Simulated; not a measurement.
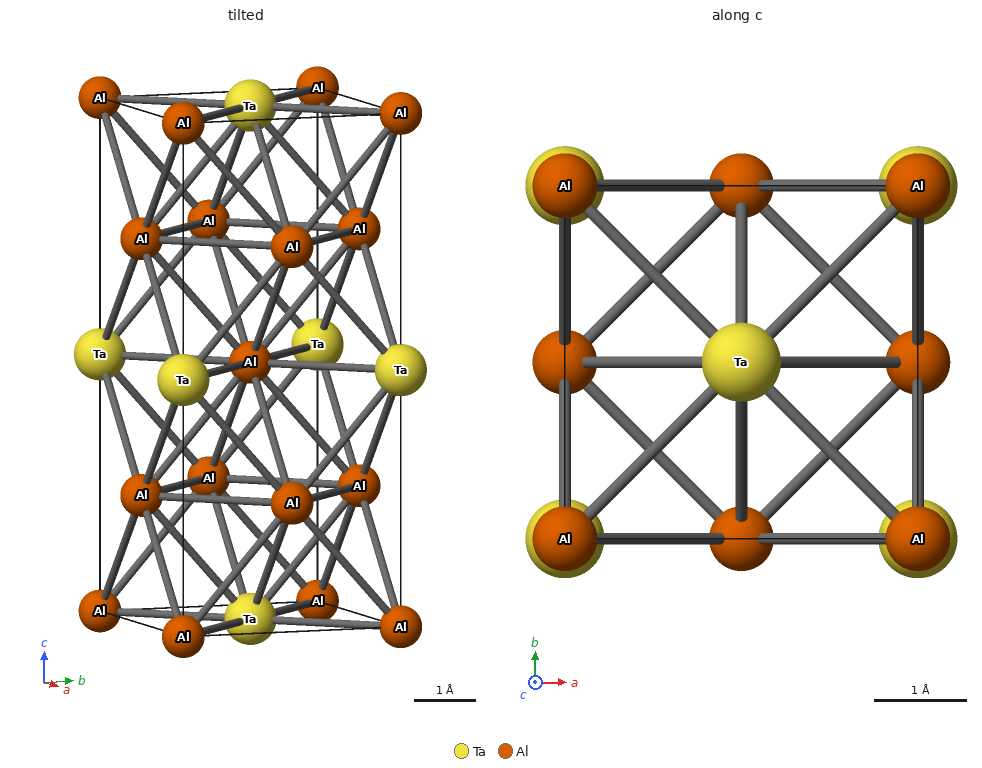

A ball-and-stick rendering, viewed slightly off an axis and along the c axis. The parallelepiped is the conventional unit cell. Cell: a = 3.86 Å, b = 3.86 Å, c = 8.56 Å, α = 90.00°, β = 90.00°, γ = 90.00°.

The cell started as a measured structure from the Crystallography Open Database. Earlier steps of the study may have refined or changed the cell and positions. A calculation with the program used it as input.

Summary of the structure:

Answer. The solid is TaAl₃. Its lattice is body-centred tetragonal, its space group I4/mmm (No. 139). One cell contains 2 Ta, 6 Al, 8 atoms in all. Each Ta has twelve Al in a cuboctahedral arrangement at about 2.7 to 2.9 Å. Al bonds to eight Al and four Ta in a cuboctahedral arrangement (about 2.7 to 2.9 Å to Al, 2.7 to 2.9 Å to Ta). The bonds build a three-dimensional framework.

Level of theory and settings: unnamed code, DFT PBE, scalar-relativistic, plane waves, PAW, plane waves to 420 eV, k-points about 0.14 Å⁻¹ apart, Gaussian smearing of 0.1 eV, no spin polarisation.

Predict the gap.

Answer. A metal: bands cross the Fermi level.

Give the Bader charge of each element.

Answer. Ta -0.95 e; Al +0.30 to +0.35 e.

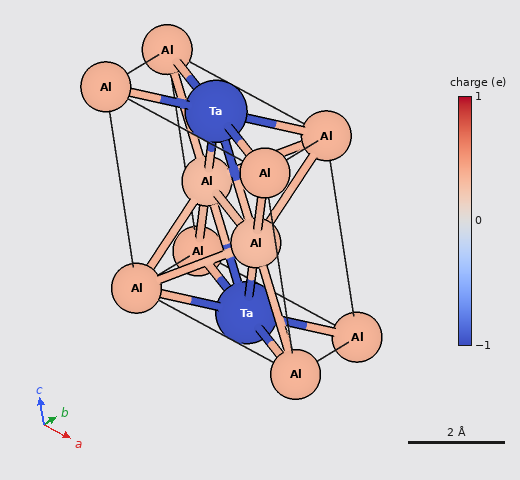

The atoms coloured by those charges. The run's cell of 4 atoms is drawn in a reduced setting, so axes and origin can differ from the first picture.

Is this the optimised geometry for these settings?

Answer. Yes. All forces vanish to within 0.01 eV/Å. The pressure is 0.0 GPa, close to zero.

Time and hardware: the PBE single point behind this (4 atoms in its input) took 1.8 min of wall time on one thread of Intel Xeon at 2.7 GHz, with a peak memory of 0.83 GiB. The command was `dft run input.yaml --threads 1 --pin off --max-ram 2560MiB --backend cpu --events-out ev --progress --plain --runs-dir out`. The host was shared, so the time is rough. The program was a development build.
